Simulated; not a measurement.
# InGaO3: from the listed structure to its properties, part 2 of 4

This session takes InGaO3 and sets out to relax cell and atoms and see whether it has a gap, which orbitals make up the states near it and how charge is shared.

DFT PBE, scalar-relativistic, plane waves, PAW.

**3. Coarse relaxation**

input.yaml

```yaml
crystal:
  lattice:
    - [3.31, 0.0, 0.0]
    - [-1.655, 2.8665440865, 0.0]
    - [0.0, 0.0, 12.039]
  atoms:
    - { symbol: In, position: [0.0, 0.0, 0.0] }
    - { symbol: In, position: [0.0, 0.0, 0.5] }
    - { symbol: Ga, position: [0.3333333333, 0.6666666667, 0.25] }
    - { symbol: Ga, position: [0.6666666667, 0.3333333333, 0.75] }
    - { symbol: O, position: [0.3333333333, 0.6666666667, 0.0861] }
    - { symbol: O, position: [0.6666666667, 0.3333333333, 0.5861] }
    - { symbol: O, position: [0.3333333333, 0.6666666667, 0.4139] }
    - { symbol: O, position: [0.6666666667, 0.3333333333, 0.9139] }
    - { symbol: O, position: [0.0, 0.0, 0.25] }
    - { symbol: O, position: [0.0, 0.0, 0.75] }
basis:
  ecutwfc: 420
kpoints:
  mp_grid: { grid: [9, 9, 2] }
hamiltonian:
  xc: pbe
scf:
  occupations: { method: gaussian, width: 0.1 }
output:
  forces: true
  stress: true
  eigenvalues: true
relax:
  adjacent_minimum: "off"
  f_tol: 0.05
  max_steps: 80
  cell: { stress_tol: 0.5 }
```

Started as:

```bash
$ dft run input.yaml --threads 2 --pin off --max-ram 5120MiB --backend cpu --events-out ev --progress --plain --runs-dir out
```

The log of the run:

```text
Warning: RAYON_NUM_THREADS=2 ignored (pool sized by the plan → 2); use --threads N
Engine: dft, aarch64-unknown-linux-gnu
Pseudopotentials: kind: paw
Pseudopotential: In, paw, valence charge 13, recommended cutoff 420 eV (normal), In.paw
Pseudopotential: Ga, paw, valence charge 13, recommended cutoff 420 eV (normal), Ga.paw
Pseudopotential: O, paw, valence charge 6, recommended cutoff 420 eV (normal), O.paw
Functional definition: PBE
  parameter kappa = 0.804
  parameter beta = 0.06672455060314922
  exchange = pbe_x(kappa = kappa, mu = beta*pi^2/3)
  correlation = pbe_c(beta = beta)
Crystal: 10 atoms, lattice volume = 114.229 Å³
Basis set: ecut = 420 eV, 2261 PW (Γ), exchange–correlation on 48×48×162 points (8 copies of the dense FFT grid, shifted against one another)
Bands: 54, of which v1, the nominal top of the filled ones, is band 44 counted from 1 (43 counted from 0)
Symmetry: 24 space group operations
Space group: P63/mmc (ITA 194), of the structure as read, at distance tolerance 4.9e-5 Å
k-points: 24 of 162
Non-local potential: In, projectors of the file, l = 0: 2, l = 1: 2, l = 2: 2, l = 3: 2
Non-local potential: Ga, projectors of the file, l = 0: 2, l = 1: 2, l = 2: 3, l = 3: 1
Non-local potential: O, projectors of the file, l = 0: 2, l = 1: 2, l = 2: 1
PAW form: soft (Blöchl's): semilocal exchange-correlation on the pseudo side does not see the compensation charge
PAW one-centre angular grid: In, 590 points (default); XC on 64 Gauss nodes
PAW one-centre angular grid: Ga, 590 points (default); XC on 64 Gauss nodes
PAW one-centre angular grid: O, 110 points (default); XC on 64 Gauss nodes
Initial density: superposition of atomic densities (neutral atoms: chi_scale 0, normalization atom), corrected by the library's trained network
Initial wavefunctions: pseudopotential atomic-orbital guess
Functional: x = pbe(κ = 0.804, μ = 0.2195149727645171), c = pbe(β = 0.06672455060314922)
SCF iter   1: F=—  HF=-22168.254568 eV  |F-HF|=—  |Δ(HF+E_count)|=         —  Δρ=1.64e-3  dr2=5.04e-3  ethr=1.77e-3  ⟨swp⟩=6.3  Hψ=4835  notcnv=0  defer=7
preconditioner: auto → Resta (q_TF=auto, 2.612 Å⁻¹)  ε∞=4.7  [insulator: Δε(μ)=1.707 eV  Ē_g=16.987 eV  σ=0.100 eV  W_gap=1.00  n_scr=40 (ndim 8)  ℏωp=32.6 eV  f_vac=0.038  D(μ)=0.00/eV (n_scr^D=0)  ε∞_Penn≈4.7]
SCF iter   2: F=—  HF=-22168.254365 eV  |F-HF|=—  |Δ(HF+E_count)|=   2.03e-4  Δρ=8.09e-4  dr2=1.18e-3  ethr=5.73e-6  ⟨swp⟩=2.0  Hψ=2522  notcnv=0  defer=10
SCF iter   3: F=—  HF=-22168.254472 eV  |F-HF|=—  |Δ(HF+E_count)|=   1.07e-4  Δρ=3.42e-4  dr2=2.82e-4  ethr=1.34e-6  ⟨swp⟩=2.0  Hψ=2063  notcnv=0  defer=10
SCF iter   4: F=—  HF=-22168.254439 eV  |F-HF|=—  |Δ(HF+E_count)|=   3.33e-5  Δρ=1.07e-4  dr2=1.21e-5  ethr=3.20e-7  ⟨swp⟩=2.0  Hψ=2007  notcnv=0  defer=10
SCF iter   5: F=—  HF=-22168.254442 eV  |F-HF|=—  |Δ(HF+E_count)|=   3.59e-6  Δρ=4.43e-5  dr2=2.23e-6  ethr=1.38e-8  ⟨swp⟩=2.3  Hψ=2121  notcnv=0  defer=10
SCF iter   6: F=—  HF=-22168.254443 eV  |F-HF|=—  |Δ(HF+E_count)|=   8.75e-7  Δρ=1.90e-5  dr2=3.74e-7  ethr=2.54e-9  ⟨swp⟩=2.0  Hψ=1659  notcnv=0  defer=10
SCF iter   7: F=-22168.254443 eV  HF=-22168.254443 eV  |F-HF|=1.25e-8  |Δ(HF+E_count)|=   1.80e-7  Δρ=7.20e-6  dr2=4.59e-8  ethr=1.14e-10  ⟨swp⟩=9.6  Hψ=5874  notcnv=0
SCF 1 converged in 7 iterations: F = -22168.254443 eV  dr2 = 4.59e-8
relax step   1: F+E_penalty+E_count = -22168.25444319 eV  Δ(F+E_penalty+E_count) = +0.000e0 eV  max|allowed force component| = 4.188e-1 eV/Å  Δτ_max = 0.0000 Å  P = +9.038 GPa  Ω = 114.229 Å³  (7 SCF iters, dr2 threshold 1.00e-7 eV, accepted)
Crystal: 10 atoms, lattice volume = 118.686 Å³
Basis set: ecut = 420 eV, 2357 PW (Γ), exchange–correlation on 48×48×162 points (8 copies of the dense FFT grid, shifted against one another)
Initial density: handed on by an earlier stage of this run
Initial wavefunctions: those handed on with the density
iter 1 solved again at ethr=6.11e-5 eV; its pass at ethr=3.10e-3 eV (dr2=5.37e-2 eV) is discarded
SCF iter   1: F=—  HF=-22168.390111 eV  |F-HF|=—  |Δ(HF+E_count)|=         —  Δρ=7.25e-3  dr2=5.32e-2  ethr=6.11e-5  ⟨swp⟩=1.3  Hψ=6633  notcnv=0
preconditioner: auto → Resta (q_TF=auto, 2.596 Å⁻¹)  ε∞=4.7  [insulator: Δε(μ)=1.366 eV  Ē_g=16.652 eV  σ=0.100 eV  W_gap=1.00  n_scr=40 (ndim 8)  ℏωp=32.0 eV  f_vac=0.047  D(μ)=0.00/eV (n_scr^D=0)  ε∞_Penn≈4.7]
SCF iter   2: F=—  HF=-22168.376622 eV  |F-HF|=—  |Δ(HF+E_count)|=   1.35e-2  Δρ=2.16e-3  dr2=5.11e-3  ethr=6.05e-5  ⟨swp⟩=2.0  Hψ=2222  notcnv=0
SCF iter   3: F=—  HF=-22168.376105 eV  |F-HF|=—  |Δ(HF+E_count)|=   5.17e-4  Δρ=1.09e-3  dr2=1.75e-3  ethr=5.81e-6  ⟨swp⟩=2.0  Hψ=2195  notcnv=0
SCF iter   4: F=—  HF=-22168.376202 eV  |F-HF|=—  |Δ(HF+E_count)|=   9.78e-5  Δρ=5.40e-4  dr2=3.49e-4  ethr=1.99e-6  ⟨swp⟩=2.8  Hψ=2150  notcnv=0
SCF iter   5: F=—  HF=-22168.376248 eV  |F-HF|=—  |Δ(HF+E_count)|=   4.59e-5  Δρ=1.98e-4  dr2=3.81e-5  ethr=3.97e-7  ⟨swp⟩=2.0  Hψ=2344  notcnv=0
SCF iter   6: F=—  HF=-22168.376281 eV  |F-HF|=—  |Δ(HF+E_count)|=   3.23e-5  Δρ=6.14e-5  dr2=3.65e-6  ethr=4.32e-8  ⟨swp⟩=2.0  Hψ=1789  notcnv=0
SCF iter   7: F=-22168.376288 eV  HF=-22168.376288 eV  |F-HF|=1.70e-7  |Δ(HF+E_count)|=   7.22e-6  Δρ=2.23e-5  dr2=3.81e-7  ethr=1.14e-9  ⟨swp⟩=6.5  Hψ=5726  notcnv=0
SCF 2 converged in 7 iterations: F = -22168.376288 eV  dr2 = 3.81e-7
relax step   2: F+E_penalty+E_count = -22168.37628760 eV  Δ(F+E_penalty+E_count) = -1.218e-1 eV  max|allowed force component| = 1.876e-1 eV/Å  Δτ_max = 0.0277 Å  P = +1.207 GPa  Ω = 118.686 Å³  energy of the carried Pulay correction = -2.029e-2 eV  (7 SCF iters, dr2 threshold 1.00e-6 eV, accepted)
Crystal: 10 atoms, lattice volume = 119.563 Å³
Basis set: ecut = 420 eV, 2369 PW (Γ), exchange–correlation on 48×48×162 points (8 copies of the dense FFT grid, shifted against one another)
iter 1 solved again at ethr=3.07e-6 eV; its pass at ethr=3.10e-3 eV (dr2=2.70e-3 eV) is discarded
SCF iter   1: F=—  HF=-22168.384931 eV  |F-HF|=—  |Δ(HF+E_count)|=         —  Δρ=1.94e-3  dr2=2.68e-3  ethr=3.07e-6  ⟨swp⟩=2.0  Hψ=6286  notcnv=0
preconditioner: auto → Resta (q_TF=auto, 2.592 Å⁻¹)  ε∞=4.7  [insulator: Δε(μ)=1.347 eV  Ē_g=16.617 eV  σ=0.100 eV  W_gap=1.00  n_scr=40 (ndim 8)  ℏωp=31.9 eV  f_vac=0.043  D(μ)=0.00/eV (n_scr^D=0)  ε∞_Penn≈4.7]
SCF iter   2: F=—  HF=-22168.384531 eV  |F-HF|=—  |Δ(HF+E_count)|=   3.99e-4  Δρ=7.58e-4  dr2=4.03e-4  ethr=3.05e-6  ⟨swp⟩=2.0  Hψ=2328  notcnv=0
SCF iter   3: F=—  HF=-22168.384597 eV  |F-HF|=—  |Δ(HF+E_count)|=   6.57e-5  Δρ=4.27e-4  dr2=1.38e-4  ethr=4.58e-7  ⟨swp⟩=2.0  Hψ=1363  notcnv=0
SCF iter   4: F=—  HF=-22168.384642 eV  |F-HF|=—  |Δ(HF+E_count)|=   4.55e-5  Δρ=1.32e-4  dr2=2.12e-5  ethr=1.56e-7  ⟨swp⟩=2.5  Hψ=2109  notcnv=0
SCF iter   5: F=—  HF=-22168.384642 eV  |F-HF|=—  |Δ(HF+E_count)|=   3.84e-7  Δρ=5.21e-5  dr2=1.90e-6  ethr=2.41e-8  ⟨swp⟩=2.0  Hψ=2262  notcnv=0
SCF iter   6: F=-22168.384644 eV  HF=-22168.384644 eV  |F-HF|=7.21e-8  |Δ(HF+E_count)|=   1.59e-6  Δρ=1.21e-5  dr2=1.85e-7  ethr=1.14e-9  ⟨swp⟩=6.0  Hψ=5517  notcnv=0
SCF 3 converged in 6 iterations: F = -22168.384644 eV  dr2 = 1.85e-7
relax step   3: F+E_penalty+E_count = -22168.38464377 eV  Δ(F+E_penalty+E_count) = -8.356e-3 eV  max|allowed force component| = 6.224e-2 eV/Å  Δτ_max = 0.0163 Å  P = -0.094 GPa  Ω = 119.563 Å³  energy of the carried Pulay correction = -2.419e-2 eV  (6 SCF iters, dr2 threshold 1.00e-6 eV, accepted)
Crystal: 10 atoms, lattice volume = 119.504 Å³
iter 1 solved again at ethr=4.86e-8 eV; its pass at ethr=3.10e-3 eV (dr2=4.28e-5 eV) is discarded
SCF iter   1: F=—  HF=-22168.385270 eV  |F-HF|=—  |Δ(HF+E_count)|=         —  Δρ=1.83e-4  dr2=4.61e-5  ethr=4.86e-8  ⟨swp⟩=2.0  Hψ=5199  notcnv=0
preconditioner: auto → Resta (q_TF=auto, 2.593 Å⁻¹)  ε∞=4.7  [insulator: Δε(μ)=1.358 eV  Ē_g=16.628 eV  σ=0.100 eV  W_gap=1.00  n_scr=40 (ndim 8)  ℏωp=31.9 eV  f_vac=0.041  D(μ)=0.00/eV (n_scr^D=0)  ε∞_Penn≈4.7]
SCF iter   2: F=—  HF=-22168.385290 eV  |F-HF|=—  |Δ(HF+E_count)|=   2.00e-5  Δρ=8.48e-5  dr2=8.07e-6  ethr=4.86e-8  ⟨swp⟩=2.1  Hψ=1712  notcnv=0
SCF iter   3: F=—  HF=-22168.385289 eV  |F-HF|=—  |Δ(HF+E_count)|=   1.18e-6  Δρ=3.59e-5  dr2=2.48e-6  ethr=9.17e-9  ⟨swp⟩=2.1  Hψ=1658  notcnv=0
SCF iter   4: F=-22168.385288 eV  HF=-22168.385288 eV  |F-HF|=3.31e-8  |Δ(HF+E_count)|=   4.69e-7  Δρ=8.79e-6  dr2=6.91e-8  ethr=2.75e-10  ⟨swp⟩=4.1  Hψ=5572  notcnv=0
SCF 4 converged in 4 iterations: F = -22168.385288 eV  dr2 = 6.91e-8
relax step   4: F+E_penalty+E_count = -22168.38528810 eV  Δ(F+E_penalty+E_count) = -6.443e-4 eV  max|allowed force component| = 1.739e-2 eV/Å  Δτ_max = 0.0021 Å  P = -0.023 GPa  Ω = 119.504 Å³  energy of the carried Pulay correction = -2.392e-2 eV  (4 SCF iters, dr2 threshold 2.42e-7 eV, accepted)
Basis set: ecut = 420 eV, 2369 PW (Γ), exchange–correlation on 48×48×180 points (8 copies of the dense FFT grid, shifted against one another)
Initial wavefunctions: pseudopotential atomic-orbital guess (no wavefunctions were taken with the density)
iter 1 solved again at ethr=9.29e-8 eV; its pass at ethr=3.10e-3 eV (dr2=8.17e-5 eV) is discarded
SCF iter   1: F=—  HF=-22168.410296 eV  |F-HF|=—  |Δ(HF+E_count)|=         —  Δρ=6.85e-4  dr2=4.76e-5  ethr=9.29e-8  ⟨swp⟩=3.1  Hψ=8372  notcnv=0
preconditioner: auto → Resta (q_TF=auto, 2.593 Å⁻¹)  ε∞=4.7  [insulator: Δε(μ)=1.359 eV  Ē_g=16.628 eV  σ=0.100 eV  W_gap=1.00  n_scr=40 (ndim 8)  ℏωp=31.9 eV  f_vac=0.043  D(μ)=0.00/eV (n_scr^D=0)  ε∞_Penn≈4.7]
SCF iter   2: F=—  HF=-22168.413430 eV  |F-HF|=—  |Δ(HF+E_count)|=   3.13e-3  Δρ=3.39e-4  dr2=1.37e-5  ethr=5.41e-8  ⟨swp⟩=2.0  Hψ=2327  notcnv=0
SCF iter   3: F=—  HF=-22168.414348 eV  |F-HF|=—  |Δ(HF+E_count)|=   9.18e-4  Δρ=1.35e-4  dr2=1.66e-6  ethr=1.56e-8  ⟨swp⟩=2.9  Hψ=2348  notcnv=0
SCF iter   4: F=—  HF=-22168.414498 eV  |F-HF|=—  |Δ(HF+E_count)|=   1.50e-4  Δρ=9.09e-6  dr2=5.05e-8  ethr=1.89e-9  ⟨swp⟩=2.0  Hψ=2352  notcnv=0
SCF iter   5: F=-22168.414498 eV  HF=-22168.414498 eV  |F-HF|=9.58e-8  |Δ(HF+E_count)|=   3.82e-8  Δρ=3.55e-6  dr2=4.55e-9  ethr=1.14e-11  ⟨swp⟩=5.2  Hψ=4923  notcnv=0
SCF 5 converged in 5 iterations: F = -22168.414498 eV  dr2 = 4.55e-9
relax step   5: F+E_penalty+E_count = -22168.41449806 eV  Δ(F+E_penalty+E_count) = -2.921e-2 eV  max|allowed force component| = 1.704e-2 eV/Å  Δτ_max = 0.0000 Å  P = +0.328 GPa  Ω = 119.504 Å³  stress off target by 3.99e-1 GPa  SCF on the basis re-selected at this cell (its energy is not comparable with the rows above)  (5 SCF iters)
basis re-selected at this cell: Δ(F+E_penalty+E_count) = -2.921e-2 eV, ΔP = +0.350 GPa vs the last step (what re-selecting the basis moved, of the pressure what is left beyond the Pulay correction that the steps carried, after the strain that the cell walked since its last selection, with what the two solves' SCF thresholds leave and, on support functions, any second-order correction that the steps lacked; it is no measure of the basis error at this ecutwfc). The dense FFT grid was sized anew with the basis: this SCF ran on 24×24×90 points, the steps before it on 24×24×81, so part of this shift can come from that change (see relax.cell in the input reference). This SCF's stress stands 3.99e-1 GPa from its target on what of the cell is left free (relax.cell.stress_tol is 5.00e-1 GPa) and its largest allowed force component is 1.70e-2 eV/Å (relax.f_tol is 5.00e-2 eV/Å): within both
SCF converged after 5 iterations
Free energy (F): -22168.414498 eV
Harris-Foulkes:  -22168.414498 eV  (|F-HF|=9.58e-8)
Internal energy: -22168.414498 eV  (E = F + TS)
E sigma→0 (E₀):  -22168.414498 eV
Fermi energy:    9.006311 eV
--- Per-component energies (eV) ---
  E_band       = -56.217984
  E_kinetic    = 1772.176616
  E_local      = -7551.952202  (includes V_loc(G=0)·N_el)
  E_nonlocal   = 1897.030319
  E_hartree    = 3196.073075
  E_xc         = -1003.597833
  E_vxc        = -871.061764  (∫ρ·V_xc dr)
  E_paw        = -13267.594857  (= ΣΔE_a)
  E_vpaw       = -1694.567924  (= ΣTr[D̂ρ^β])
  E_aug_tail   = 0.014255  (compensation charges beyond the density's cutoff)
  E_ewald      = -7210.563871
  E_smearing   = -0.000000  (= −TS)
  E_closure    = 0.000000  (closes the sum)
  Σ components = -22168.414498   (vs F -22168.414498, Δ=0.00e0)
--- Forces (eV/Å), atoms counted from 1 ---
  atom   1  In    -0.00000000     0.00000000     0.00000000
  atom   2  In     0.00000000     0.00000000    -0.00000000
  atom   3  Ga     0.00000000    -0.00000000     0.00000000
  atom   4  Ga    -0.00000000     0.00000000    -0.00000000
  atom   5  O     -0.00000000    -0.00000000     0.01704018
  atom   6  O     -0.00000000     0.00000000     0.01704018
  atom   7  O     -0.00000000    -0.00000000    -0.01704018
  atom   8  O     -0.00000000     0.00000000    -0.01704018
  atom   9  O      0.00000000    -0.00000000     0.00000000
  atom  10  O     -0.00000000     0.00000000    -0.00000000
  max |Σ_I F_I| component: 3.24e-17 eV/Å
--- Stress (GPa, compression-positive) ---
        0.398605       0.000000       0.000000
        0.000000       0.398605      -0.000000
        0.000000      -0.000000       0.185774
  P = ⅓ Tr σ = 0.3277 GPa (3.277 kbar)
--- Band table (eV; the first three rows and the last of 24) ---
  k-point 0: bands = ["-9.8214", "-9.5764", "-9.1334", "-8.7872", "-8.0759", "-8.0670", "-4.7261", "-4.7261", "-4.7254", "-4.7254", "-4.3742", "-4.3742", "-4.3560", "-4.3560", "-4.3396", "-4.0916", "-4.0916", "-4.0726", "-4.0726", "-3.9806", "-3.8440", "-3.7526", "-3.7526", "-3.7518", "-3.7518", "-3.6280", "3.7080", "3.9855", "4.8999", "5.7164", "6.2223", "6.2223", "6.3268", "6.3268", "6.6325", "7.2350", "7.2350", "7.4054", "7.4054", "7.8002", "7.8002", "7.8572", "7.8572", "8.1045", "9.6785", "12.0970", "12.1497", "13.5680", "14.3994", "14.9828", "18.6417", "18.6417", "18.9678", "18.9678"]
  k-point 1: bands = ["-9.7250", "-9.7250", "-8.9356", "-8.9356", "-8.0710", "-8.0710", "-4.7257", "-4.7257", "-4.7257", "-4.7257", "-4.3654", "-4.3654", "-4.3654", "-4.3654", "-4.1991", "-4.1991", "-4.0818", "-4.0818", "-4.0818", "-4.0818", "-3.7522", "-3.7522", "-3.7522", "-3.7522", "-3.6963", "-3.6963", "3.8254", "3.8254", "5.2509", "5.2509", "6.2713", "6.2713", "6.2713", "6.2713", "7.3194", "7.3194", "7.3194", "7.3194", "7.3255", "7.3255", "7.8325", "7.8325", "7.8325", "7.8325", "10.6759", "10.6759", "13.1891", "13.1891", "14.6861", "14.6861", "18.7832", "18.7832", "18.7832", "18.7832"]
  k-point 2: bands = ["-9.7385", "-9.5171", "-9.0553", "-8.7486", "-8.1327", "-8.1276", "-4.7073", "-4.7056", "-4.7021", "-4.7015", "-4.3810", "-4.3738", "-4.3683", "-4.3579", "-4.3053", "-4.1614", "-4.0550", "-4.0379", "-3.9927", "-3.9526", "-3.8147", "-3.7565", "-3.7553", "-3.7374", "-3.6374", "-3.6138", "3.6858", "3.7509", "4.9632", "4.9759", "5.9959", "6.0424", "6.1688", "6.1958", "6.6647", "6.7391", "7.0764", "7.2974", "7.3158", "7.6974", "7.7202", "7.8275", "7.9087", "8.2227", "10.5266", "12.3945", "12.4007", "13.7138", "14.8429", "15.3854", "18.0031", "18.4459", "18.9487", "19.1161"]
  k-point 23: bands = ["-8.8587", "-8.8587", "-8.6361", "-8.6361", "-8.4392", "-8.4392", "-4.5121", "-4.5121", "-4.4606", "-4.4606", "-4.4355", "-4.4355", "-4.3989", "-4.3989", "-3.9444", "-3.9444", "-3.8409", "-3.8409", "-3.8326", "-3.8326", "-3.7251", "-3.7251", "-3.3460", "-3.3460", "-3.2522", "-3.2522", "2.3514", "2.3514", "3.5711", "3.5711", "3.5763", "3.5763", "5.0851", "5.0851", "5.6972", "5.6972", "5.7512", "5.7512", "7.2957", "7.2957", "7.9100", "7.9100", "7.9321", "7.9321", "14.8447", "14.8447", "15.9633", "15.9633", "16.8590", "16.8590", "17.8933", "17.8933", "18.5156", "18.5156"]
--- Relaxed structure (4 steps of the walk, 4 accepted, 1 SCFs on fresh bases) ---
  F+E_penalty+E_count = -22168.41449806 eV   max|allowed force component| = 1.704e-2 eV/Å   (the final SCF, on the basis selected at the relaxed cell)
  cell:  # Å, volume = 119.5039 Å³
    - [3.3618847275481247, 1.4015601765479123e-34, 5.474337387565668e-34]
    - [-1.6809423637740624, 2.9114775786516023, -3.495715133225843e-34]
    - [1.8318158303465563e-33, -3.185766661472272e-34, 12.209157401560109]
  atoms:
    - { symbol: In, position: [4.291935915500311e-34, -8.275834108747537e-35, -1.2247819209072896e-19] }
    - { symbol: In, position: [1.2981996290143644e-34, -7.54098203143803e-35, 0.5000000000000001] }
    - { symbol: Ga, position: [0.3333333333333333, 0.6666666666666666, 0.25000000000000006] }
    - { symbol: Ga, position: [0.6666666666666666, 0.3333333333333333, 0.75] }
    - { symbol: O, position: [0.3333333333333333, 0.6666666666666666, 0.0872128384617346] }
    - { symbol: O, position: [0.6666666666666666, 0.3333333333333333, 0.5872128384617346] }
    - { symbol: O, position: [0.3333333333333333, 0.6666666666666666, 0.4127871615382654] }
    - { symbol: O, position: [0.6666666666666666, 0.3333333333333333, 0.9127871615382654] }
    - { symbol: O, position: [6.0378589469430995e-34, -5.821078240973157e-34, 0.25000000000000006] }
    - { symbol: O, position: [-1.6546120725174097e-33, 4.480848023784868e-34, 0.75] }
```

Run time: 22 s. Hardware: 2 threads of Arm Neoverse V2, shared host; peak memory 0.49 GiB.

Relaxation path:

| step | energy from step 1 (eV/cell) | largest force component (eV/Å) | pressure (GPa) | volume (Å³) |
| --- | --- | --- | --- | --- |
| 1 | 0.0000 | 0.4188 | 9.04 | 114.23 |
| 2 | -0.1218 | 0.1876 | 1.21 | 118.69 |
| 3 | -0.1302 | 0.0622 | -0.09 | 119.56 |
| 4 | -0.1308 | 0.0174 | -0.02 | 119.50 |
| 5 | -0.1601 | 0.0170 | 0.33 | 119.50 |

Step 1 is the start. Step 5 repeats the geometry before it on a plane-wave basis chosen anew for that cell, so its energy need not be comparable with the rows above.

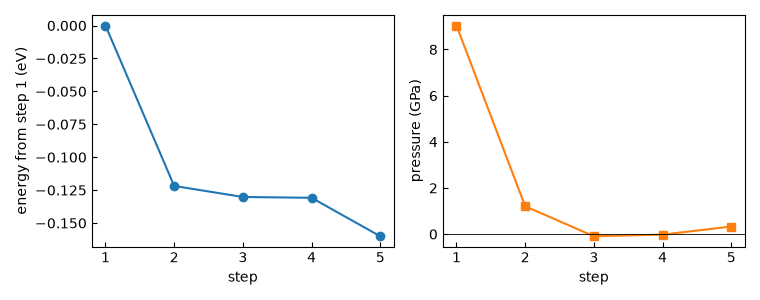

Energy and pressure along the relaxation.

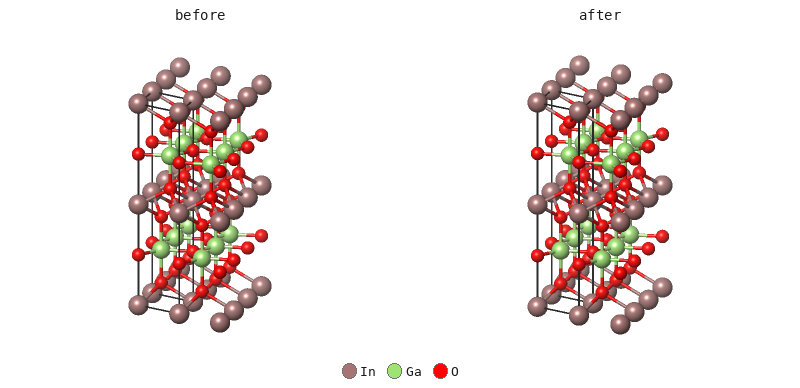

The structure before (left) and after (right) the relaxation, drawn at the same scale.

|  | before | after | change |
| --- | --- | --- | --- |
| a (Å) | 3.310 | 3.362 | +1.6 % |
| b (Å) | 3.310 | 3.362 | +1.6 % |
| c (Å) | 12.039 | 12.209 | +1.4 % |
| volume (Å³/atom) | 11.42 | 11.95 | +4.6 % |
| shortest distance (Å) | 1.911 | 1.941 | +1.6 % |
| space group (0.01 Å) | P6_3/mmc | P6_3/mmc | same |

Forces and stress were held to the start's 24 operations: a distortion of lower symmetry was not tested.

[end of part 2 of 4]
